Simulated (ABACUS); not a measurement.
**A series of single points on Os**

System: Os (P6₃/mmc, 2 atoms in the cell).
Method: Kohn-Sham DFT of a periodic cell, PBE, PseudoDojo NC SR 0.4.1 PBE standard, no spin polarisation (ABACUS 3.10.1).

The 7 runs differ only in the geometry, by an even scaling of the cell at fixed fractional positions. The structure derives from an entry of the Crystallography Open Database.

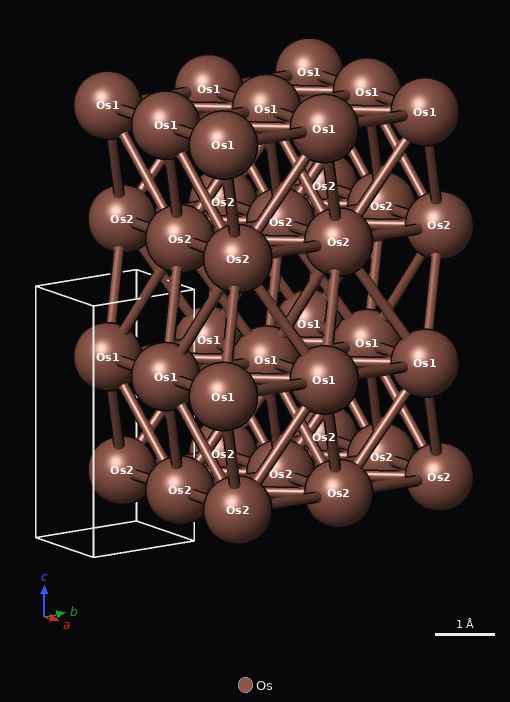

Figure 1. The structure of run 4 (ball-and-stick view of the cell of the calculation, repeated 3 × 3 × 2, seen slightly off an axis; atoms are numbered from 1 in the order of the input).

## Input file of run 4
```
INPUT_PARAMETERS
suffix              Os
calculation         scf
basis_type          pw
pseudo_dir          ./
symmetry            1
dft_functional      pbe
ecutwfc             74
pseudo_rcut         10
nspin               1
nbands              20
ks_solver           dav
smearing_method     fd
smearing_sigma      0.00367493
scf_thr             1e-08
scf_nmax            100
mixing_type         broyden
mixing_beta         0.7
cal_force           1
cal_stress          1
kpar                4
```

## File STRU of run 4
```
ATOMIC_SPECIES
Os 190.2300 Os.upf

LATTICE_CONSTANT
1.8897261246

LATTICE_VECTORS
2.7341000000 0.0000000000 0.0000000000
-1.3670500000 2.3678000565 0.0000000000
0.0000000000 0.0000000000 4.3197000000

ATOMIC_POSITIONS
Direct

Os
0.0
2
0.6666666667 0.3333333333 0.7500000000 1 1 1
0.3333333333 0.6666666667 0.2500000000 1 1 1
```

## File KPT of run 4
```
K_POINTS
0
Gamma
11 11 6 0 0 0
```

Command:
```bash
OMP_NUM_THREADS=1 mpirun -np 4 abacus > log
```

Lattice vectors (Å) and fractional positions of run 4:
```
   2.734100    0.000000    0.000000
  -1.367050    2.367800    0.000000
   0.000000    0.000000    4.319700
Os  0.666667  0.333333  0.750000
Os  0.333333  0.666667  0.250000
```

Run 2 differs from it as follows:
```diff
-2.7341000000 0.0000000000 0.0000000000
--1.3670500000 2.3678000565 0.0000000000
-0.0000000000 0.0000000000 4.3197000000
+2.6971481730 0.0000000000 0.0000000000
+-1.3485740865 2.3357988356 0.0000000000
+0.0000000000 0.0000000000 4.2613185190
```

## Results, with one run withheld

```csv
run,volume per atom (Å³),"free energy per atom, from the lowest run given (meV)",pressure (GPa)
1,13.143,127.27,39.42
2,13.423,?,?
3,13.703,29.30,17.44
4,13.982,7.01,8.18
5,14.262,0.00,−0.08
6,14.542,6.63,−7.46
7,14.821,25.42,−14.03
```

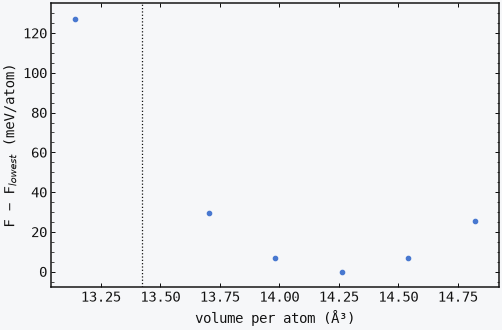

Figure 2. Free energy per atom of the runs given; the dotted line marks run 2.

Fit the runs given and predict run 2.

A cubic polynomial in V^(−2/3) (the Birch–Murnaghan form), fitted to the 6 runs given, misses them by at most 0.03 meV per atom. With x = V^(−2/3) − 0.17169 Å⁻², it reads F = 3.7303 + 4561.7 x + 1.3943e+06 x² + 2.7661e+06 x³ (meV per atom). At run 2 it gives 68.70 meV per atom, and the run itself gives 68.71. The slope of the fit gives a pressure −dF/dV of 27.83 GPa there, and the run prints 27.81 GPa. The fit has its minimum at 14.261 Å³ per atom, where V d²F/dV² gives 399 GPa. Cell shape and fractional positions are held, so this is the stiffness under even scaling; the relaxed bulk modulus wasn't computed.

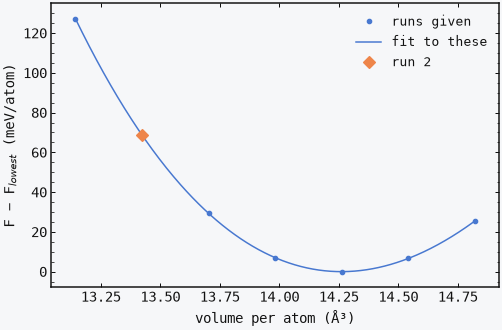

Figure 3. The fit and the withheld run.

## Some lines of the output (run 2)
```
[...]
                          Volume (Bohr^3) = 181.168
                             Volume (A^3) = 26.8463
 E_Fermi        2.0589112350         28.0129244720
 E_Fermi        2.0165638014         27.4367580802
 E_Fermi        2.0228682681         27.5225347501
 E_Fermi        2.0219562361         27.5101259170
 E_Fermi        2.0219326119         27.5098044944
 E_KS(sigma->0) -404.7512229563      -5506.9229046735
 E_Fermi        2.0219987161         27.5107038870
 final etot is -5506.9290729 eV
 EFERMI = 27.510703887 eV
 TOTAL-PRESSURE: 278.060699 KBAR
 !FINAL_ETOT_IS -5506.9290729318054218 eV
```

Notes: Spin–orbit coupling is left out, which matters for Os.

Cost: 7 timed runs behind this (PBE equation of state; inputs of 2 atoms) took 7.3 to 10 s of wall time each (median 9.5 s), on 4 MPI ranks of Intel Xeon Platinum 8488C (Sapphire Rapids). The hosts were shared, so the times are rough.
